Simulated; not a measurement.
The coordinates of a crystal:

Space group P-3m1 (No. 164). a = 3.232 Å, b = 3.232 Å, c = 5.147 Å, α = 90.00°, β = 90.00°, γ = 120.00°
| atom | site | symmetry | x | y | z |
| --- | --- | --- | --- | --- | --- |
| Zr | 2d | 3m. | 0.3333 | 0.6667 | 0.7354 |

Q: Give a crystallographic description of this input.

A: The element is zirconium. It takes space group P-3m1 (No. 164) on a primitive hexagonal lattice. The cell holds two atoms. Zr is coordinated by twelve Zr in a distorted anticuboctahedral arrangement at 3.06 to 3.30 Å. The bonds build a three-dimensional framework.

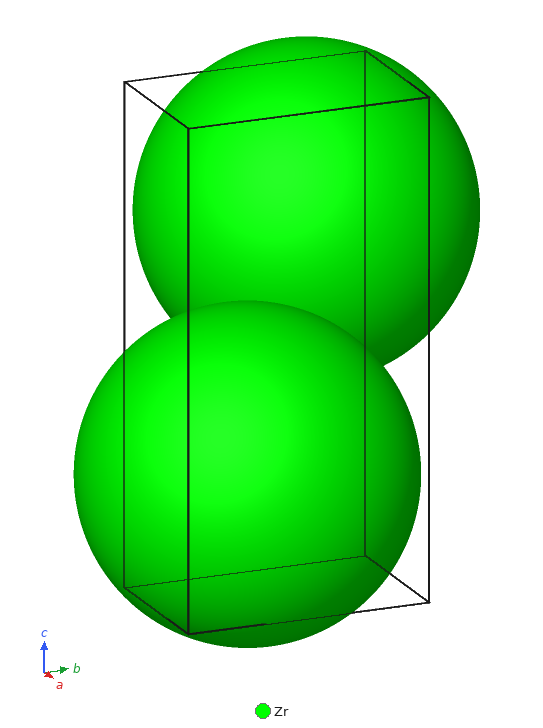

Crystal structure, space-filling style, seen slightly off an axis. The conventional unit cell is drawn as a box.

Its origin is a structure as deposited in the Crystallography Open Database. The cell was then strained or its atoms displaced on purpose. It went into a calculation with the program.

At this level of theory the run's own cell isn't at rest (force components up to 0.7 eV/Å), so its distances can differ from those at equilibrium, the more so the softer the solid.

Time and hardware: the PBEsol single point behind this (2 atoms in its input) took 7.6 s of wall time on one thread of Intel Xeon 6975P-C (Granite Rapids), with a peak memory of 0.51 GiB. The host was shared with other jobs. The program was a development build.
